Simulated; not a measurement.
Read the following structure.

```
Al Cu
1.0
     6.05572    0.00000    0.00000
     0.00000    6.05572    0.00000
     0.00000    0.00000    4.88275
Al Cu
8 4
Direct
  0.15857 0.65857 0.50000
  0.84143 0.65857 0.00000
  0.84143 0.34143 0.50000
  0.15857 0.34143 0.00000
  0.65857 0.15857 0.00000
  0.34143 0.15857 0.50000
  0.34143 0.84143 0.00000
  0.65857 0.84143 0.50000
  0.00000 0.00000 0.75000
  0.00000 0.00000 0.25000
  0.50000 0.50000 0.25000
  0.50000 0.50000 0.75000
```

Give a crystallographic description of this input.

The structure is one of Al2Cu. Space group I4/mcm (No. 140), lattice body-centred tetragonal. Content of the cell: 8 Al, 4 Cu (Z = 4).

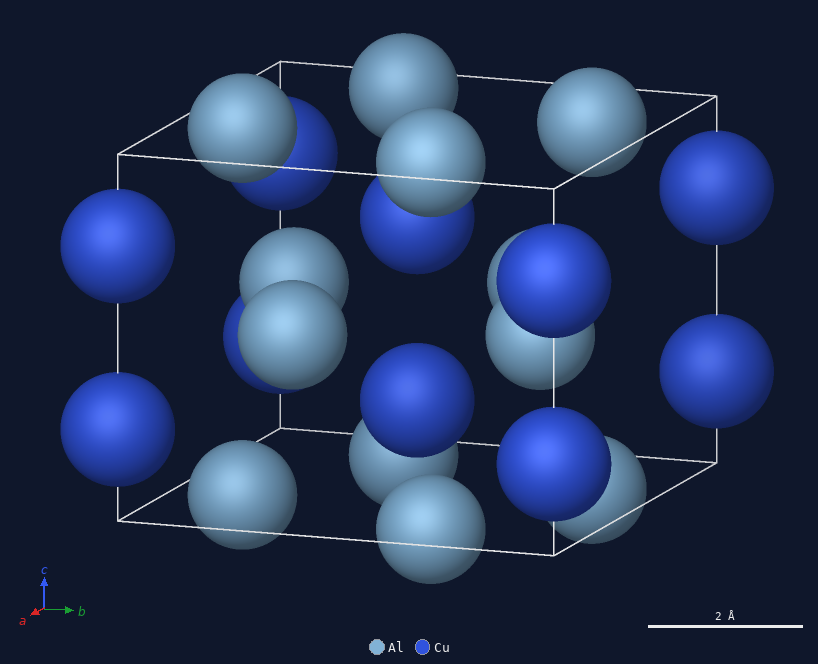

Crystal structure, spheres-only style, seen slightly off an axis. The wireframe shows the conventional unit cell.

Provenance: a structure as deposited in the Crystallography Open Database. What is shown is the relaxed result from DFT PBE, scalar-relativistic, plane waves, PAW.

Cost: the PBE cell relaxation behind this (6 atoms in its input) took 42 s of wall time on one thread of Intel Xeon Platinum 8488C (Sapphire Rapids), with a peak memory of 0.56 GiB. The host was shared, so the time is rough. The program was a development build.
